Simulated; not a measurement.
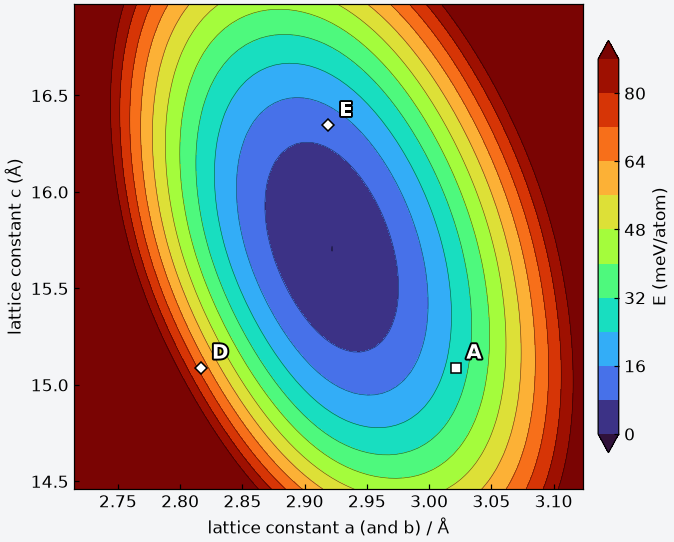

NaCoO2 (R-3m, No. 166; 4 atoms in the cell). The energy is mapped over the lattice constants a and c of the conventional cell. Coordinates scanned: (1) lattice constant a (and b); (2) lattice constant c. Nothing is relaxed (fractional coordinates fixed). Grid: 5 × 5 points. All energies are given in meV/atom relative to the lowest grid point. Theory: DFT PBE+U, scalar-relativistic, plane waves, PAW. Settings: cutoff 520 eV, k-mesh 12×12×12, cold smearing 0.311 eV, U_eff Co 3.32 eV, no spin polarisation.

The picture shows filled contours, one colour for all values above the top of the scale, lettered points. Between grid points the surface is interpolated.

Rank the lettered points by energy, lowest first.

Answer. E (12 meV/atom), A (27 meV/atom), D (69 meV/atom).

Timing: the run behind this (4 atoms in its input) took 12 min of wall time on one thread of Intel Xeon Platinum 8259CL (Skylake/Cascade Lake). The host was shared with other jobs. The program was a development build.
